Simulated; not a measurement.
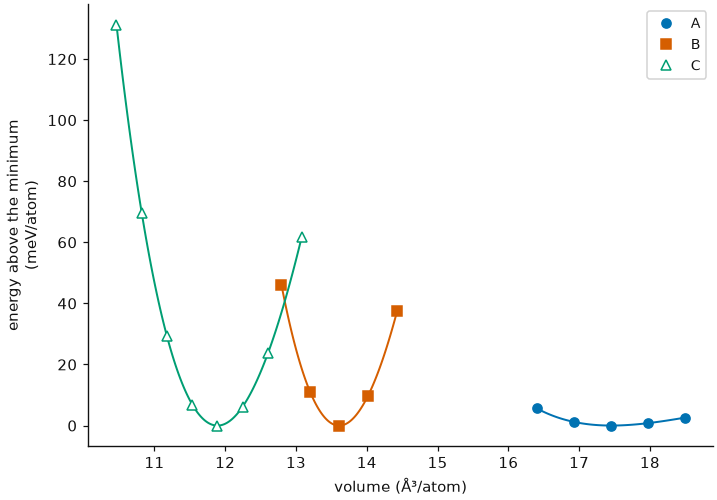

The plot gives the computed energy above the minimum against volume, with one curve for each compound, for MoS₂, Ta₂C and Ti₂O (all in space group P-3m1 (No. 164)). The labels are replaced by letters.

How it was computed, with an electronic-structure code: third-order Birch-Murnaghan fit to density functional energies at scaled volumes of the given relaxed cell, shape and atoms relaxed at each volume (as far as symmetry leaves them free); energies count from the fitted minimum; plane waves with PAW datasets, Γ-centred k mesh. Level: PBEsol, no spin polarisation.

```csv
setting,value
wave cutoff,420 eV
occupations,Gaussian
smearing width,0.1 eV
```

Which letter stands for which compound?

A: MoS2; B: Ta2C; C: Ti2O.

Keep in mind: no spin polarisation, a magnetic state may lie lower (Ti2O); pressure derivative unusual (MoS2).

Time and hardware: 18 of the runs behind this (inputs of 3 atoms) took 32 to 80 s of wall time each (median 48 s), on one thread of various AMD EPYC, Arm Neoverse and Intel Xeon processors. The hosts were shared, and the program was a development build.
